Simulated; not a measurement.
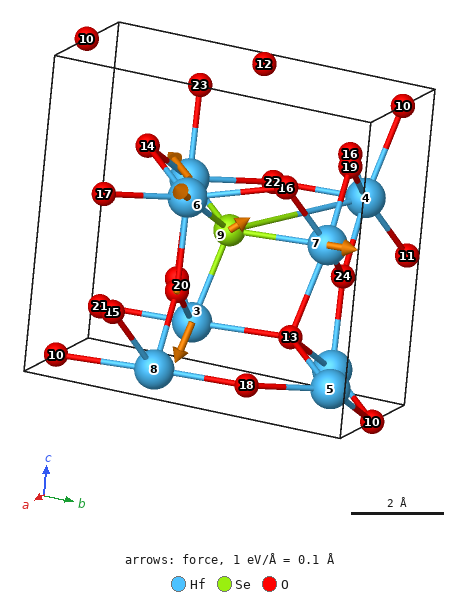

Starting geometry of a defect cell of composition Hf8SeO15 with the computed forces as orange arrows. A ball-and-stick model of the cell of the calculation (origin shifted), seen slightly off an axis.

Method: DFT PBE, scalar-relativistic, plane waves, PAW.

Input
```yaml
crystal:
  lattice:
    - [4.2677985334, 0.0, 5.2715318497]
    - [-5.1609175396, 5.2121208449, 0.0053571393]
    - [-5.1609175396, -5.2121208449, 0.0053571393]
  atoms:
    - { symbol: Hf, position: [0.7083732276, 0.9448498408, 0.4877885583] }
    - { symbol: Hf, position: [0.7083732276, 0.4448498408, 0.9877885583] }
    - { symbol: Hf, position: [0.7916267724, 0.0122114417, 0.0551501592] }
    - { symbol: Hf, position: [0.7916267724, 0.5122114417, 0.5551501592] }
    - { symbol: Hf, position: [0.2916267724, 0.5551501592, 0.0122114417] }
    - { symbol: Hf, position: [0.2916267724, 0.0551501592, 0.5122114417] }
    - { symbol: Hf, position: [0.2083732276, 0.4877885583, 0.4448498408] }
    - { symbol: Hf, position: [0.2083732276, 0.9877885583, 0.9448498408] }
    - { symbol: Se, position: [0.9766481039, 0.1351254423, 0.3923389989] }
    - { symbol: O, position: [0.9766481039, 0.6351254423, 0.8923389989] }
    - { symbol: O, position: [0.5233518961, 0.6076610011, 0.3648745577] }
    - { symbol: O, position: [0.5233518961, 0.1076610011, 0.8648745577] }
    - { symbol: O, position: [0.0233518961, 0.3648745577, 0.1076610011] }
    - { symbol: O, position: [0.0233518961, 0.8648745577, 0.6076610011] }
    - { symbol: O, position: [0.4766481039, 0.8923389989, 0.1351254423] }
    - { symbol: O, position: [0.4766481039, 0.3923389989, 0.6351254423] }
    - { symbol: O, position: [0.3484185087, 0.804973257, 0.4763254661] }
    - { symbol: O, position: [0.3484185087, 0.304973257, 0.9763254661] }
    - { symbol: O, position: [0.1515814913, 0.5236745339, 0.695026743] }
    - { symbol: O, position: [0.1515814913, 0.0236745339, 0.195026743] }
    - { symbol: O, position: [0.6515814913, 0.695026743, 0.0236745339] }
    - { symbol: O, position: [0.6515814913, 0.195026743, 0.5236745339] }
    - { symbol: O, position: [0.8484185087, 0.9763254661, 0.804973257] }
    - { symbol: O, position: [0.8484185087, 0.4763254661, 0.304973257] }
  host:
    lattice:
      - [5.1609175396, 0.0, -0.0053571393]
      - [0.0, 5.2121208449, 0.0]
      - [-0.8931190063, 0.0, 5.2768889889]
    atoms:
      - { symbol: Hf, position: [0.2757348285, 0.4570612825, 0.7083732276] }
      - { symbol: Hf, position: [0.7242651715, 0.9570612825, 0.7916267724] }
      - { symbol: Hf, position: [0.7242651715, 0.5429387175, 0.2916267724] }
      - { symbol: Hf, position: [0.2757348285, 0.0429387175, 0.2083732276] }
      - { symbol: O, position: [0.4491836627, 0.7427864434, 0.9766481039] }
      - { symbol: O, position: [0.5508163373, 0.2427864434, 0.5233518961] }
      - { symbol: O, position: [0.5508163373, 0.2572135566, 0.0233518961] }
      - { symbol: O, position: [0.4491836627, 0.7572135566, 0.4766481039] }
      - { symbol: O, position: [0.0671197856, 0.3286477909, 0.3484185087] }
      - { symbol: O, position: [0.9328802144, 0.8286477909, 0.1515814913] }
      - { symbol: O, position: [0.9328802144, 0.6713522091, 0.6515814913] }
      - { symbol: O, position: [0.0671197856, 0.1713522091, 0.8484185087] }
basis:
  ecutwfc: 420
  xc_grid: 2
kpoints:
  mp_grid: { grid: [2, 2, 2], shift: [0.5, 0.5, 0.5] }
hamiltonian:
  xc: pbe
scf:
  occupations: { method: gaussian, width: 0.02 }
output:
  forces: true
  stress: false
  eigenvalues: true
  charged_corrections: { defect_position: [0.9766481, 0.13512544, 0.392339] }
  write_density: true
  write_potential: true
  elf: true
  volumetric_format: npy
relax:
  adjacent_minimum: "off"
  f_tol: 0.03
  max_steps: 40
```

Run as
```bash
dft run input.yaml --threads 8 --pin off --max-ram 16384MiB --backend cpu --events-out ev --progress --plain --runs-dir out
```

### Is this structure relaxed? If not, where do the atoms go?

It isn't relaxed: the largest force vector, on Hf1, is 10.77 eV/Å. The final displacements follow the starting forces only in part (cosine between the two patterns 0.63). The energy falls by 3.640 eV per cell of the calculation in 5 geometry steps. The largest force component goes from 7.7 to 0.017 eV/Å. The atom that moves furthest is Se9 (0.30 Å along [−1 2 3]). By element the largest moves are Se 0.30 Å, Hf 0.29 Å, O 0.15 Å. The lattice vectors keep their values. Near-neighbour distances that change, for instance: Hf1–Hf7 3.438 → 2.997 Å, Hf3–Se9 2.171 → 2.506 Å, Hf4–Se9 3.870 → 3.564 Å, Hf1–Hf3 3.464 → 3.733 Å. Bond angles that change, for instance: Hf1–Se9–Hf7 133.0° → 150.2°, Hf1–O17–Hf7 109.8° → 97.9°, Hf1–O11–Hf7 101.5° → 90.8°. The run took 44 s on 8 threads of Arm Neoverse V1, with other jobs on the host, peak memory 1.2 GiB.

Limits of the set-up: the periodic images lie only 6.8 Å apart, so the values are limited by the cell's size.
